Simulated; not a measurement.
## Two runs on MgO

System: MgO (P6₃/mmc, 4 atoms in the cell).
Method of run A: DFT, PBE, plane waves, PAW, no spin polarisation.

The structure derives from a Materials Project entry. The geometry comes from this level: r2SCAN. Text and figures count atoms from 1; the logs count them from 0 in places.

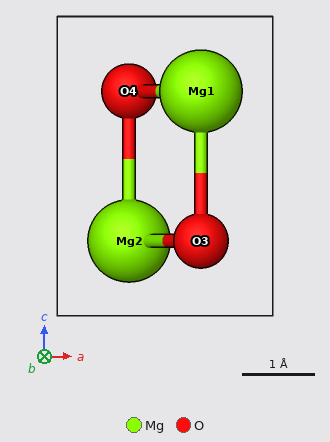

Figure 1. The structure as given in the input (ball-and-stick view of the cell of the calculation, along the b axis; atoms are numbered from 1 in the order of the input).

Input file, run A:
```yaml
crystal:
  lattice:
    - [3.4840796084, 0.0, 0.0]
    - [-1.7420398042, 3.0173014497, 0.0]
    - [0.0, 0.0, 4.18531713]
  atoms:
    - { symbol: Mg, position: [0.6666666667, 0.3333333333, 0.75] }
    - { symbol: Mg, position: [0.3333333333, 0.6666666667, 0.25] }
    - { symbol: O, position: [0.6666666667, 0.3333333333, 0.25] }
    - { symbol: O, position: [0.3333333333, 0.6666666667, 0.75] }
kpoints:
  mp_grid: { grid: [6, 6, 4] }
hamiltonian:
  xc: pbe
scf:
  occupations: { method: fixed }
  n_extra_bands: 5
output:
  forces: true
  stress: true
  eigenvalues: true
```

Command:
```bash
dft run input.yaml --threads 4 --pin off --max-ram 4608MiB --backend cpu --events-out ev --progress --plain --runs-dir out
```

Hardware: 4 threads of Intel Xeon @ 2.50GHz (Skylake/Cascade Lake), 189 GiB of memory available, shared host.

Output, shortened to warnings, some set-up lines, iterations and results (run A):
```
Basis set: ecut = 420 eV, 823 PW (Γ), exchange–correlation on 48×48×60 points (8 copies of the dense FFT grid, shifted against one another)
Symmetry: 24 space group operations
k-points: 21 of 144
Initial density: superposition of atomic densities (neutral atoms: chi_scale 0, normalization atom), corrected by the library's trained network
[...]
SCF iter   1: F=—  HF=-4988.118342 eV  |F-HF|=—  |Δ(HF+E_count)|=         —  Δρ=1.17e-3  dr2=2.65e-4  ethr=1.77e-3  ⟨swp⟩=4.8  Hψ=1804  notcnv=0  defer=60
SCF iter   2: F=—  HF=-4988.118193 eV  |F-HF|=—  |Δ(HF+E_count)|=   1.49e-4  Δρ=5.89e-4  dr2=7.44e-5  ethr=8.28e-7  ⟨swp⟩=2.2  Hψ=986  notcnv=0  defer=63
SCF iter   3: F=—  HF=-4988.118758 eV  |F-HF|=—  |Δ(HF+E_count)|=   5.65e-4  Δρ=2.22e-4  dr2=1.56e-5  ethr=2.32e-7  ⟨swp⟩=3.0  Hψ=798  notcnv=0  defer=63
SCF iter   4: F=—  HF=-4988.118776 eV  |F-HF|=—  |Δ(HF+E_count)|=   1.78e-5  Δρ=5.17e-5  dr2=7.68e-7  ethr=4.88e-8  ⟨swp⟩=3.0  Hψ=755  notcnv=0  defer=63
SCF iter   5: F=—  HF=-4988.118776 eV  |F-HF|=—  |Δ(HF+E_count)|=   2.76e-7  Δρ=3.90e-5  dr2=4.31e-7  ethr=2.40e-9  ⟨swp⟩=2.0  Hψ=756  notcnv=0  defer=63
SCF iter   6: F=-4988.118776 eV  HF=-4988.118776 eV  |F-HF|=1.41e-8  |Δ(HF+E_count)|=   3.69e-8  Δρ=6.66e-6  dr2=1.33e-8  ethr=3.13e-10  ⟨swp⟩=7.9  Hψ=2216  notcnv=0
SCF 1 converged in 6 iterations: F = -4988.118776 eV  dr2 = 1.33e-8
SCF converged after 6 iterations
Free energy (F): -4988.118776 eV
Harris-Foulkes:  -4988.118776 eV  (|F-HF|=1.41e-8)
Internal energy: -4988.118776 eV  (E = F + TS)
E sigma→0 (E₀):  -4988.118776 eV
Fermi energy:    6.211697 eV
--- Per-component energies (eV) ---
  E_band       = -645.713878
  E_kinetic    = 510.473079
  E_local      = -3646.739495  (includes V_loc(G=0)·N_el)
  E_nonlocal   = 285.882288
  E_hartree    = 1299.096635
  E_xc         = -209.900583
  E_vxc        = -268.876300  (∫ρ·V_xc dr)
  E_paw        = -899.959974  (= ΣΔE_a)
  E_vpaw       = -124.653544  (= ΣTr[D̂ρ^β])
  E_aug_tail   = 0.004992  (compensation charges beyond the density's cutoff)
  E_ewald      = -2326.975718
  E_smearing   = -0.000000  (= −TS)
  E_closure    = 0.000000  (closes the sum)
  Σ components = -4988.118776   (vs F -4988.118776, Δ=0.00e0)
--- Forces (eV/Å), atoms counted from 1 ---
  atom   1  Mg    -0.00000000     0.00000000     0.00000000
  atom   2  Mg    -0.00000000    -0.00000000     0.00000000
  atom   3  O      0.00000000     0.00000000     0.00000000
  atom   4  O     -0.00000000    -0.00000000     0.00000000
  max |Σ_I F_I| component: 5.61e-17 eV/Å
--- Stress (GPa, compression-positive) ---
        4.255704       0.000000       0.000000
        0.000000       4.255704       0.000000
        0.000000       0.000000       4.884253
  P = ⅓ Tr σ = 4.4652 GPa (44.652 kbar)
```

Run B used a changed input.

The two runs side by side:

| quantity | run A | run B |
| --- | --- | --- |
| outcome | converged | converged |
| free energy per atom (eV) | −1247.0297 | −1246.0197 |
| gap on the mesh (eV) | 3.45 | 3.36 |
| pressure (GPa) | 4.47 | 3.31 |
| largest force (eV/Å) | 0.000 | 0.000 |
| SCF iterations | 6 | 6 |
| irreducible k-points | 21 | 21 |
| plane waves at Γ | 823 | 401 |
| wall time (shared host) | 1.6 s | 0.94 s |

What was changed in the input?

The change (lines with − go, lines with + come):
```diff
+basis:
+  ecutwfc: 250
```

The free energy of run B is 1010.0 meV per atom higher, which measures how much it depends on this numerical setting. The gap on the mesh goes from 3.45 to 3.36 eV. The pressure goes from 4.47 to 3.31 GPa. More plane waves can only lower the energy of a fixed Hamiltonian, so the higher cutoff gives the lower value. The number of SCF iterations is the same. The plane waves at Γ go from 823 to 401.

Output, shortened to warnings, some set-up lines, iterations and results (run B):
```
Warning: basis.ecutwfc = 250 eV is below the records' recommended 420 eV, and the density's cutoff is lower with it unless basis.ecutrho_ratio is high enough to keep the records' density cutoff: compare with a run at a higher cutoff
Basis set: ecut = 250 eV, 401 PW (Γ), exchange–correlation on 36×36×48 points (8 copies of the dense FFT grid, shifted against one another)
Symmetry: 24 space group operations
k-points: 21 of 144
Initial density: superposition of atomic densities (neutral atoms: chi_scale 0, normalization atom), corrected by the library's trained network
[...]
SCF iter   1: F=—  HF=-4984.166506 eV  |F-HF|=—  |Δ(HF+E_count)|=         —  Δρ=5.18e-2  dr2=3.98e-1  ethr=1.77e-3  ⟨swp⟩=4.0  Hψ=1837  notcnv=0  defer=54
SCF iter   2: F=—  HF=-4984.069448 eV  |F-HF|=—  |Δ(HF+E_count)|=   9.71e-2  Δρ=1.72e-2  dr2=3.64e-2  ethr=1.24e-3  ⟨swp⟩=2.0  Hψ=815  notcnv=0  defer=62
SCF iter   3: F=—  HF=-4984.076495 eV  |F-HF|=—  |Δ(HF+E_count)|=   7.05e-3  Δρ=8.96e-3  dr2=7.90e-3  ethr=1.14e-4  ⟨swp⟩=2.0  Hψ=462  notcnv=0  defer=63
SCF iter   4: F=—  HF=-4984.079964 eV  |F-HF|=—  |Δ(HF+E_count)|=   3.47e-3  Δρ=2.67e-4  dr2=6.33e-6  ethr=2.47e-5  ⟨swp⟩=2.0  Hψ=588  notcnv=0  defer=63
SCF iter   5: F=—  HF=-4984.078842 eV  |F-HF|=—  |Δ(HF+E_count)|=   1.12e-3  Δρ=6.88e-5  dr2=9.90e-7  ethr=1.98e-8  ⟨swp⟩=2.0  Hψ=761  notcnv=0  defer=38
SCF iter   6: F=-4984.078844 eV  HF=-4984.078844 eV  |F-HF|=8.08e-9  |Δ(HF+E_count)|=   1.72e-6  Δρ=1.49e-5  dr2=5.66e-8  ethr=3.13e-10  ⟨swp⟩=7.8  Hψ=2142  notcnv=0
SCF 1 converged in 6 iterations: F = -4984.078844 eV  dr2 = 5.66e-8
SCF converged after 6 iterations
Free energy (F): -4984.078844 eV
Harris-Foulkes:  -4984.078844 eV  (|F-HF|=8.08e-9)
Internal energy: -4984.078844 eV  (E = F + TS)
E sigma→0 (E₀):  -4984.078844 eV
Fermi energy:    6.197752 eV
--- Per-component energies (eV) ---
  E_band       = -649.436515
  E_kinetic    = 528.016272
  E_local      = -3639.274083  (includes V_loc(G=0)·N_el)
  E_nonlocal   = 270.492186
  E_hartree    = 1294.586342
  E_xc         = -214.831979
  E_vxc        = -275.220624  (∫ρ·V_xc dr)
  E_paw        = -896.118502  (= ΣΔE_a)
  E_vpaw       = -122.637265  (= ΣTr[D̂ρ^β])
  E_aug_tail   = 0.026638  (compensation charges beyond the density's cutoff)
  E_ewald      = -2326.975718
  E_smearing   = -0.000000  (= −TS)
  E_closure    = 0.000000  (closes the sum)
  Σ components = -4984.078844   (vs F -4984.078844, Δ=0.00e0)
--- Forces (eV/Å), atoms counted from 1 ---
  atom   1  Mg     0.00000000     0.00000000     0.00000000
  atom   2  Mg     0.00000000    -0.00000000     0.00000000
  atom   3  O      0.00000000     0.00000000     0.00000000
  atom   4  O     -0.00000000    -0.00000000     0.00000000
  max |Σ_I F_I| component: 1.84e-17 eV/Å
--- Stress (GPa, compression-positive) ---
        3.121581      -0.000000       0.000000
        0.000000       3.121581       0.000000
        0.000000       0.000000       3.698288
  P = ⅓ Tr σ = 3.3138 GPa (33.138 kbar)
```

For run B: Warnings: the cutoff is below the recommended one.
